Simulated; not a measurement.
# Field-gradient calculation of ZrO₂ (part 1 of 2)

ZrO₂ (Pbca, 24 atoms in the cell), computed with DFT, PBE, plane waves, PAW, no spin polarisation.

The structure derives from a Materials Project entry. Some settings of this run were made unusual or wrong on purpose. Figures and captions count atoms from 1; the log counts them from 0 in places.

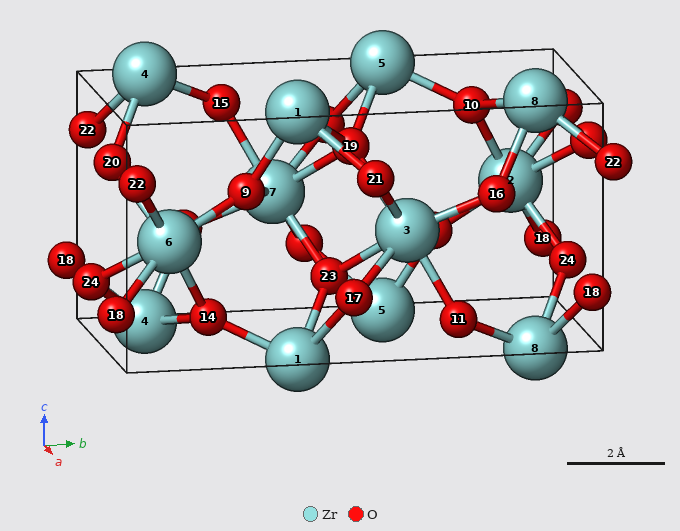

Fig. 1: The input geometry (ball-and-stick view of the cell of the calculation, seen slightly off an axis; atoms are numbered from 1 in the order of the input).

**The input**
```yaml
crystal:
  lattice:
    - [5.09812992, 0.0, 0.0]
    - [0.0, 10.09309041, 0.0]
    - [0.0, 0.0, 5.2714405]
  atoms:
    - { symbol: Zr, position: [0.75305001, 0.38445084, 0.96589942] }
    - { symbol: Zr, position: [0.24694999, 0.88445084, 0.53410058] }
    - { symbol: Zr, position: [0.74694999, 0.61554916, 0.46589942] }
    - { symbol: Zr, position: [0.25305001, 0.11554916, 0.03410058] }
    - { symbol: Zr, position: [0.24694999, 0.61554916, 0.03410058] }
    - { symbol: Zr, position: [0.75305001, 0.11554916, 0.46589942] }
    - { symbol: Zr, position: [0.25305001, 0.38445084, 0.53410058] }
    - { symbol: Zr, position: [0.74694999, 0.88445084, 0.96589942] }
    - { symbol: O, position: [0.62780946, 0.28992049, 0.62528853] }
    - { symbol: O, position: [0.37219054, 0.78992049, 0.87471147] }
    - { symbol: O, position: [0.87219054, 0.71007951, 0.12528853] }
    - { symbol: O, position: [0.12780946, 0.21007951, 0.37471147] }
    - { symbol: O, position: [0.37219054, 0.71007951, 0.37471147] }
    - { symbol: O, position: [0.62780946, 0.21007951, 0.12528853] }
    - { symbol: O, position: [0.12780946, 0.28992049, 0.87471147] }
    - { symbol: O, position: [0.87219054, 0.78992049, 0.62528853] }
    - { symbol: O, position: [0.99745835, 0.47759205, 0.26122845] }
    - { symbol: O, position: [0.00254165, 0.97759205, 0.23877155] }
    - { symbol: O, position: [0.50254165, 0.52240795, 0.76122845] }
    - { symbol: O, position: [0.49745835, 0.02240795, 0.73877155] }
    - { symbol: O, position: [0.00254165, 0.52240795, 0.73877155] }
    - { symbol: O, position: [0.99745835, 0.02240795, 0.76122845] }
    - { symbol: O, position: [0.49745835, 0.47759205, 0.23877155] }
    - { symbol: O, position: [0.50254165, 0.97759205, 0.26122845] }
kpoints:
  mp_grid: { grid: [5, 2, 5] }
scf:
  occupations: { method: fermi_dirac, width: 0.02 }
  max_iter: 100
hamiltonian:
  xc: pbe
  pseudopotentials: { kind: paw, frozen_core: stored }
output:
  forces: true
  stress: true
  populations: true
  efg: { quadrupole_moments_barn: { Zr: -0.176, O: -0.02558 } }
```

Run as:
```bash
dft run input.yaml --threads 1 --pin off --max-ram 3072MiB --backend cpu --events-out ev --progress --plain --runs-dir out
```

**What the program printed**
```
Zr: output.efg is read without spin–orbit coupling, which moves field gradients at and beside such atoms by some per cent and up to a factor of two; PAW files take it under magnetization.noncollinear and magnetization.spin_orbit
Engine: dft, x86_64-unknown-linux-gnu
Pseudopotentials: kind: paw
Pseudopotential: Zr, paw, valence charge 12, recommended cutoff 420 eV (normal), Zr.paw
Pseudopotential: O, paw, valence charge 6, recommended cutoff 420 eV (normal), O.paw
Functional definition: PBE
  parameter kappa = 0.804
  parameter beta = 0.06672455060314922
  exchange = pbe_x(kappa = kappa, mu = beta*pi^2/3)
  correlation = pbe_c(beta = beta)
Crystal: 24 atoms, lattice volume = 271.247 Å³
Basis set: ecut = 420 eV, 5285 PW (Γ), exchange–correlation on 72×144×72 points (8 copies of the dense FFT grid, shifted against one another)
Bands: 120, of which v1, the nominal top of the filled ones, is band 96 counted from 1 (95 counted from 0)
Symmetry: 8 space group operations
Space group: Pbca (ITA 61), of the structure as read, at distance tolerance 6.5e-5 Å
k-points: 18 of 50
Non-local potential: Zr, projectors of the file, l = 0: 3, l = 1: 2, l = 2: 2, l = 3: 2
Non-local potential: O, projectors of the file, l = 0: 2, l = 1: 2, l = 2: 1
PAW form: soft (Blöchl's): semilocal exchange-correlation on the pseudo side does not see the compensation charge
PAW one-centre angular grid: Zr, 590 points (default); XC on 64 Gauss nodes
PAW one-centre angular grid: O, 110 points (default); XC on 64 Gauss nodes
Initial density: superposition of atomic densities (neutral atoms: chi_scale 0, normalization atom), corrected by the library's trained network
Initial wavefunctions: pseudopotential atomic-orbital guess
Functional: x = pbe(κ = 0.804, μ = 0.2195149727645171), c = pbe(β = 0.06672455060314922)
SCF iter   1: F=—  HF=-42591.680874 eV  |F-HF|=—  |Δ(HF+E_count)|=         —  Δρ=3.99e-3  dr2=3.33e-2  ethr=1.77e-3  ⟨swp⟩=5.1  Hψ=7881  notcnv=0  defer=131
preconditioner: auto → Resta (q_TF=auto, 2.576 Å⁻¹)  ε∞=4.2  [insulator: Δε(μ)=3.820 eV  Ē_g=16.663 eV  σ=0.020 eV  W_gap=1.00  n_scr=76 (ndim 8)  ℏωp=29.9 eV  f_vac=0.000  D(μ)=0.00/eV (n_scr^D=0)  ε∞_Penn≈4.2]
SCF iter   2: F=—  HF=-42591.676984 eV  |F-HF|=—  |Δ(HF+E_count)|=   3.89e-3  Δρ=2.12e-3  dr2=4.47e-3  ethr=1.73e-5  ⟨swp⟩=2.0  Hψ=4333  notcnv=0  defer=305
SCF iter   3: F=—  HF=-42591.677785 eV  |F-HF|=—  |Δ(HF+E_count)|=   8.01e-4  Δρ=1.02e-3  dr2=1.47e-3  ethr=2.33e-6  ⟨swp⟩=2.0  Hψ=2702  notcnv=0  defer=305
SCF iter   4: F=—  HF=-42591.678448 eV  |F-HF|=—  |Δ(HF+E_count)|=   6.63e-4  Δρ=1.41e-4  dr2=5.45e-5  ethr=7.64e-7  ⟨swp⟩=2.0  Hψ=2719  notcnv=0  defer=305
SCF iter   5: F=—  HF=-42591.679005 eV  |F-HF|=—  |Δ(HF+E_count)|=   5.57e-4  Δρ=5.16e-5  dr2=5.82e-6  ethr=2.84e-8  ⟨swp⟩=2.4  Hψ=3433  notcnv=0  defer=305
SCF iter   6: F=—  HF=-42591.679005 eV  |F-HF|=—  |Δ(HF+E_count)|=   2.01e-7  Δρ=2.01e-5  dr2=8.88e-7  ethr=3.03e-9  ⟨swp⟩=2.0  Hψ=3007  notcnv=0  defer=305
SCF iter   7: F=-42591.679005 eV  HF=-42591.679005 eV  |F-HF|=3.84e-8  |Δ(HF+E_count)|=   1.20e-7  Δρ=4.82e-6  dr2=4.75e-8  ethr=5.21e-11  ⟨swp⟩=9.3  Hψ=9020  notcnv=0
SCF 1 converged in 7 iterations: F = -42591.679005 eV  dr2 = 4.75e-8
  greatest PAW one-centre occupation: 0.995 electrons in one spin orbital (limit 2), on the Zr atom at site 7 (counted from 0), in its partial waves of l = 0
```

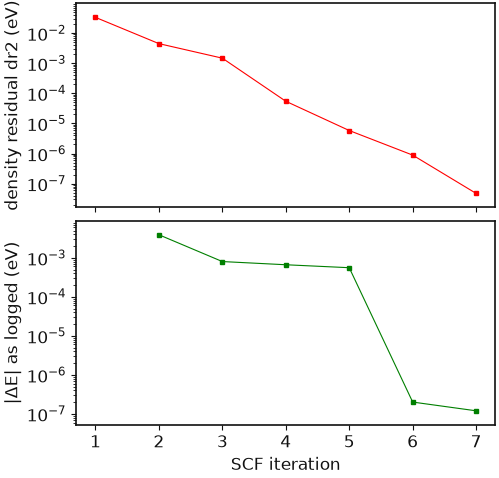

Fig. 2: Convergence of the self-consistent field: density residual dr2 and size of the energy change against the SCF iteration. The residual falls at every step.

```
SCF converged after 7 iterations
Free energy (F): -42591.679005 eV
Harris-Foulkes:  -42591.679005 eV  (|F-HF|=3.84e-8)
Internal energy: -42591.679005 eV  (E = F + TS)
E sigma→0 (E₀):  -42591.679005 eV
Fermi energy:    12.975712 eV
--- Per-component energies (eV) ---
  E_band       = -599.581908
  E_kinetic    = 5499.538978
  E_local      = -9410.527412  (includes V_loc(G=0)·N_el)
  E_nonlocal   = 1371.368662
  E_hartree    = 3100.701158
  E_xc         = -2494.448274
  E_vxc        = -3060.831519  (∫ρ·V_xc dr)
  E_paw        = -26151.524064  (= ΣΔE_a)
  E_vpaw       = -1200.581514  (= ΣTr[D̂ρ^β])
  E_aug_tail   = 0.039660  (compensation charges beyond the density's cutoff)
  E_ewald      = -14506.827714
  E_smearing   = -0.000000  (= −TS)
  E_closure    = 0.000000  (closes the sum)
  Σ components = -42591.679005   (vs F -42591.679005, Δ=0.00e0)
--- Forces (eV/Å), atoms counted from 1 ---
  atom   1  Zr    -0.02427045     0.00128932    -0.02143333
  atom   2  Zr     0.02427045     0.00128932     0.02143333
  atom   3  Zr     0.02427045    -0.00128932    -0.02143333
  atom   4  Zr    -0.02427045    -0.00128932     0.02143333
  atom   5  Zr     0.02427045    -0.00128932     0.02143333
  atom   6  Zr    -0.02427045    -0.00128932    -0.02143333
  atom   7  Zr    -0.02427045     0.00128932     0.02143333
  atom   8  Zr     0.02427045     0.00128932    -0.02143333
  atom   9  O      0.01261544    -0.01869681    -0.00832072
  atom  10  O     -0.01261544    -0.01869681     0.00832072
  atom  11  O     -0.01261544     0.01869681    -0.00832072
  atom  12  O      0.01261544     0.01869681     0.00832072
  atom  13  O     -0.01261544     0.01869681     0.00832072
  atom  14  O      0.01261544     0.01869681    -0.00832072
  atom  15  O      0.01261544    -0.01869681     0.00832072
  atom  16  O     -0.01261544    -0.01869681    -0.00832072
  atom  17  O     -0.00046853    -0.01851333     0.00923131
  atom  18  O      0.00046853    -0.01851333    -0.00923131
  atom  19  O      0.00046853     0.01851333     0.00923131
  atom  20  O     -0.00046853     0.01851333    -0.00923131
  atom  21  O      0.00046853     0.01851333    -0.00923131
  atom  22  O     -0.00046853     0.01851333     0.00923131
  atom  23  O     -0.00046853    -0.01851333    -0.00923131
  atom  24  O      0.00046853    -0.01851333     0.00923131
  max |Σ_I F_I| component: 6.94e-18 eV/Å
--- Stress (GPa, compression-positive) ---
        3.614227       0.000000       0.000000
        0.000000       3.575192       0.000000
        0.000000       0.000000       3.623358
  P = ⅓ Tr σ = 3.6043 GPa (36.043 kbar)
--- PAW observables at the nuclei: V_zz in 10²¹ V/m², potentials from the cell's mean, atoms counted from 1 ---
  atom   1  Zr V_zz =    +4.968739   η = 0.1396   by run symmetry: allowed   C_q = -21.1453 MHz
            electrostatic potential = -5926.060852 V   contact ρ = none
  atom   2  Zr V_zz =    +4.968739   η = 0.1396   by run symmetry: allowed   C_q = -21.1453 MHz
            electrostatic potential = -5926.060852 V   contact ρ = none
  atom   3  Zr V_zz =    +4.968739   η = 0.1396   by run symmetry: allowed   C_q = -21.1453 MHz
            electrostatic potential = -5926.060852 V   contact ρ = none
  atom   4  Zr V_zz =    +4.968739   η = 0.1396   by run symmetry: allowed   C_q = -21.1453 MHz
            electrostatic potential = -5926.060852 V   contact ρ = none
  atom   5  Zr V_zz =    +4.968739   η = 0.1396   by run symmetry: allowed   C_q = -21.1453 MHz
            electrostatic potential = -5926.060852 V   contact ρ = none
  atom   6  Zr V_zz =    +4.968739   η = 0.1396   by run symmetry: allowed   C_q = -21.1453 MHz
            electrostatic potential = -5926.060852 V   contact ρ = none
  atom   7  Zr V_zz =    +4.968739   η = 0.1396   by run symmetry: allowed   C_q = -21.1453 MHz
            electrostatic potential = -5926.060852 V   contact ρ = none
  atom   8  Zr V_zz =    +4.968739   η = 0.1396   by run symmetry: allowed   C_q = -21.1453 MHz
            electrostatic potential = -5926.060852 V   contact ρ = none
  atom   9  O  V_zz =    -2.610949   η = 0.5555   by run symmetry: allowed   C_q = +1.6149 MHz
            electrostatic potential = -628.553537 V   contact ρ = none
  atom  10  O  V_zz =    -2.610949   η = 0.5555   by run symmetry: allowed   C_q = +1.6149 MHz
            electrostatic potential = -628.553537 V   contact ρ = none
  atom  11  O  V_zz =    -2.610949   η = 0.5555   by run symmetry: allowed   C_q = +1.6149 MHz
            electrostatic potential = -628.553537 V   contact ρ = none
  atom  12  O  V_zz =    -2.610949   η = 0.5555   by run symmetry: allowed   C_q = +1.6149 MHz
            electrostatic potential = -628.553537 V   contact ρ = none
  atom  13  O  V_zz =    -2.610949   η = 0.5555   by run symmetry: allowed   C_q = +1.6149 MHz
            electrostatic potential = -628.553537 V   contact ρ = none
  atom  14  O  V_zz =    -2.610949   η = 0.5555   by run symmetry: allowed   C_q = +1.6149 MHz
            electrostatic potential = -628.553537 V   contact ρ = none
  atom  15  O  V_zz =    -2.610949   η = 0.5555   by run symmetry: allowed   C_q = +1.6149 MHz
            electrostatic potential = -628.553537 V   contact ρ = none
  atom  16  O  V_zz =    -2.610949   η = 0.5555   by run symmetry: allowed   C_q = +1.6149 MHz
            electrostatic potential = -628.553537 V   contact ρ = none
  atom  17  O  V_zz =    -1.327185   η = 0.8777   by run symmetry: allowed   C_q = +0.8209 MHz
            electrostatic potential = -628.167797 V   contact ρ = none
  atom  18  O  V_zz =    -1.327185   η = 0.8777   by run symmetry: allowed   C_q = +0.8209 MHz
            electrostatic potential = -628.167797 V   contact ρ = none
  atom  19  O  V_zz =    -1.327185   η = 0.8777   by run symmetry: allowed   C_q = +0.8209 MHz
            electrostatic potential = -628.167797 V   contact ρ = none
  atom  20  O  V_zz =    -1.327185   η = 0.8777   by run symmetry: allowed   C_q = +0.8209 MHz
            electrostatic potential = -628.167797 V   contact ρ = none
  atom  21  O  V_zz =    -1.327185   η = 0.8777   by run symmetry: allowed   C_q = +0.8209 MHz
            electrostatic potential = -628.167797 V   contact ρ = none
  atom  22  O  V_zz =    -1.327185   η = 0.8777   by run symmetry: allowed   C_q = +0.8209 MHz
            electrostatic potential = -628.167797 V   contact ρ = none
  atom  23  O  V_zz =    -1.327185   η = 0.8777   by run symmetry: allowed   C_q = +0.8209 MHz
            electrostatic potential = -628.167797 V   contact ρ = none
```

Of two timed runs behind this (inputs of 24 atoms), the shorter needed 27 s of wall time and the longer 35 s, on one thread of Intel Xeon 6975P-C (Granite Rapids). The hosts were shared, and the program was a development build.
